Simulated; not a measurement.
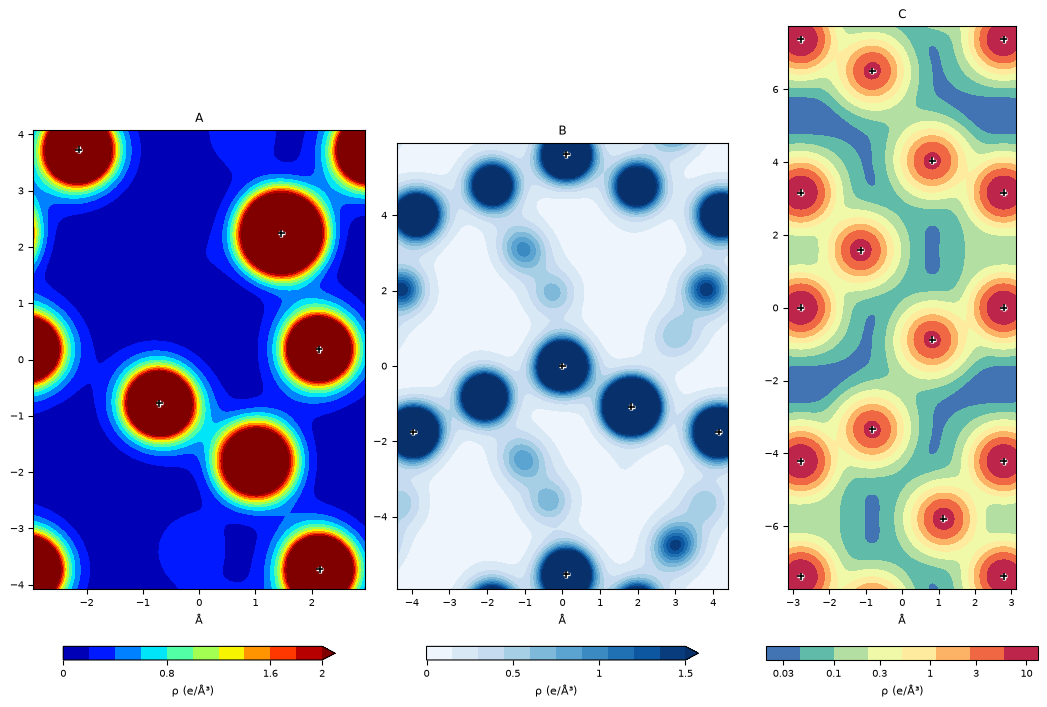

The valence charge density (pseudo) of 3 systems, each on a plane through atoms (crosses mark nuclei in the plane).

The calculation used DFT PBE, scalar-relativistic, plane waves, PAW.

System 1: In₂O₃, the (100) plane of the conventional cell. Space group R-3c; a structure from a database of computed crystals, not necessarily the ambient phase.

```
In O
1.0
     5.57524    0.00000    0.00000
    -2.78762    4.82830    0.00000
     0.00000    0.00000   14.75709
In O
12 18
Direct
  0.00000 0.00000 0.14280
  0.66667 0.33333 0.47613
  0.33333 0.66667 0.80946
  0.33333 0.66667 0.02387
  0.00000 0.00000 0.35720
  0.66667 0.33333 0.69054
  0.66667 0.33333 0.19054
  0.33333 0.66667 0.52387
  0.00000 0.00000 0.85720
  0.33333 0.66667 0.30946
  0.00000 0.00000 0.64280
  0.66667 0.33333 0.97613
  0.29657 0.29657 0.25000
  0.96323 0.62990 0.58333
  0.62990 0.96323 0.91667
  0.00000 0.70343 0.25000
  0.66667 0.03677 0.58333
  0.33333 0.37010 0.91667
  0.70343 0.00000 0.25000
  0.37010 0.33333 0.58333
  0.03677 0.66667 0.91667
  0.37010 0.03677 0.08333
  0.03677 0.37010 0.41667
  0.70343 0.70343 0.75000
  0.96323 0.33333 0.08333
  0.62990 0.66667 0.41667
  0.29657 0.00000 0.75000
  0.66667 0.62990 0.08333
  0.33333 0.96323 0.41667
  0.00000 0.29657 0.75000
```

System 2: ZrO₂, the (011) plane of the conventional cell. Space group P2₁/c; a structure from a database of computed crystals, not necessarily the ambient phase.

System 3: In₁₆TeO₂₃ (cell with a defect), the (101) plane of the calculation cell. 

### Which map belongs to which system?

Panel A is system 2, ZrO₂: the plane holds Zr and O. Zr–O (2.17 Å): ρ is about 0.58 e/Å³ halfway. Panel B is system 3, In₁₆TeO₂₃: the plane holds In and O. In–O (2.13 Å): ρ is about 0.56 e/Å³ halfway. Panel C is system 1, In₂O₃: the plane holds In and O. In–O (2.16 Å): ρ is about 0.52 e/Å³ halfway.

Wall time of the runs: PBE cell relaxation (2 runs, 10 to 12 atoms), 18 to 34 s each; PBE relaxation (40 atoms), 2.2 min. They ran on 8 threads of Arm Neoverse V1. Launch command: `dft run input.yaml --threads 8 --pin off --max-ram 16384MiB --backend cpu --events-out ev --progress --plain --runs-dir out`. This isn't a like-for-like benchmark. The hosts were shared, and the program was a development build.
